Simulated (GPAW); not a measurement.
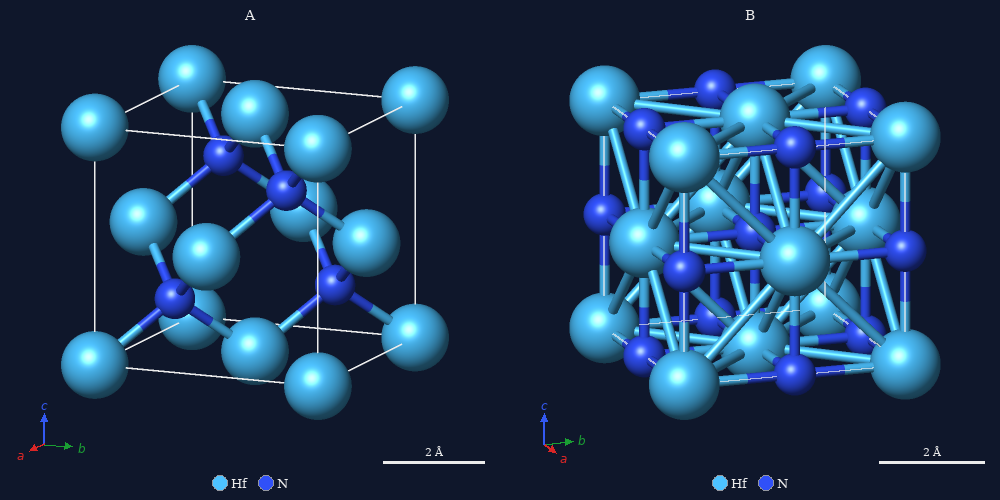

Two structures of HfN, each relaxed (cell and atoms) at zero pressure; conventional cells in solid outline, small ones repeated, each panel with its own scale. Alike in all runs: GPAW 26.7.0; functional PBEsol; dispersion D3; potentials PAW data sets generated in the run's folder for this functional; cutoff 800 eV; occupations fermi-dirac, width 0.05 eV; no spin polarisation; no spin-orbit coupling.

Question: Name the structure in each panel.

Answer: A: zinc blende type, F-43m; B: rock salt (NaCl type), Fm-3m.

Question: Rank them by energy, lowest first.

Answer: B, then A (+422 meV/atom), static energies at zero smearing.

Question: Collect the results in a table.

Answer:
| panel | space group | E − E(lowest) (meV/atom) | volume (Å³/atom) |
| --- | --- | --- | --- |
| B | Fm-3m | 0 | 11.2 |
| A | F-43m | 422 | 14.3 |

The starts are database entries or structure types tried for this composition, and the most stable form need not be among them.

Caveat: the grids may change between steps; spin-orbit coupling is left out, which matters for Hf, if less for volumes and forces than for levels.

Of two timed runs behind this (PBEsol+D3 cell relaxation; inputs of 2 atoms), the shorter needed 29 s of wall time and the longer 50 s, on one thread of AMD EPYC 9R45 (Zen 5) or Arm Neoverse V2. The hosts were shared with other jobs.
